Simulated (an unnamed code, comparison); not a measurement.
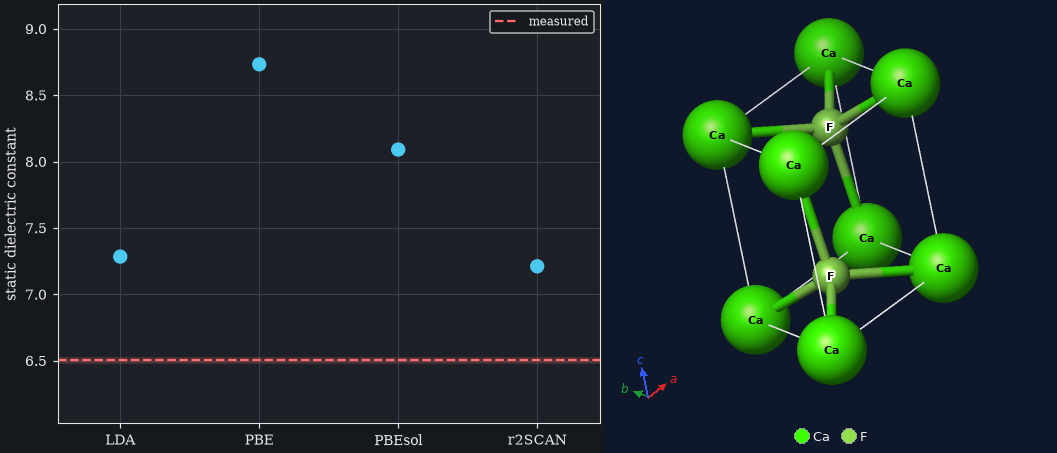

Caption: Static dielectric constant (clamped cell) by several levels of theory beside the measured value for CaF₂ (fluorite), space group Fm-3m (No. 225). The cell is drawn beside the plot.

The measurement: TE011 dielectric resonator; Bridgman-grown crystal machined into a cylinder.

Settings: LDA: 420 eV, k mesh 8×8×8, own relaxed cell; PBE: 420 eV, k mesh 8×8×8, own relaxed cell; PBEsol: 420 eV, k mesh 8×8×8, own relaxed cell; r2SCAN: 500 eV, k mesh 8×8×8, own relaxed cell.

Where a cell is printed it is the start; the values come from the cell relaxed at the level named.

The measured value is 6.505 ± 0.026. About equally near: r2SCAN; LDA. From nearest to farthest: r2SCAN 7.212 (+11 %); LDA 7.285 (+12 %); PBEsol 8.091 (+24 %); PBE 8.733 (+34 %). All levels lie above the measurement.

Method: density functional and related methods for the ideal system with static nuclei, beside a published experiment (unnamed code).

measurement temperature 81 K.

Structure:
```xyz
3
Lattice="0.0000 2.7310 2.7310 2.7310 0.0000 2.7310 2.7310 2.7310 0.0000" Properties=species:S:1:pos:R:3 pbc="T T T"
Ca    0.0000    0.0000    0.0000
F     1.3655    1.3655    1.3655
F     4.0965    4.0965    4.0965
```

Keep in mind: about the measurement: Microwave value at 29.25 GHz; uncertainty dominated by sample dimensions; about the measurement and the calculation: same quantity, a repeat on the same crystal at 81 K with only slight thermal change against the static-nuclei value; runs made as convergence tests (coarser mesh, lower cutoff, thinner slab) are left out here.

Notes kept with the whole set of runs made for this paper; some concern runs or levels that aren't shown here:
- The levels marked 'coarse k mesh' or 'cutoff lowered' are unconverged on purpose, to show what the saving costs.

Time and hardware: 13 of the runs behind this (unnamed code) needed 0.92 s to 5.6 min of wall time each (median 9 s), on 1 to 2 threads of various AMD EPYC, Arm Neoverse and Intel Xeon processors (where recorded). Of these: PBEsol cell relaxation (3 atoms), 1.9 s on one thread; r2SCAN cell relaxation (3 atoms), 3.8 s on 2 threads; PBE+D3(BJ) cell relaxation (3 atoms), 5.4 s on one thread; LDA phonon run, 31 s on 2 threads; r2SCAN phonon run, 45 s on 2 threads; PBEsol phonon run, 3.4 min on one thread. Each time covers all that its run computed. Some hosts were shared, and the unnamed code was a development build.
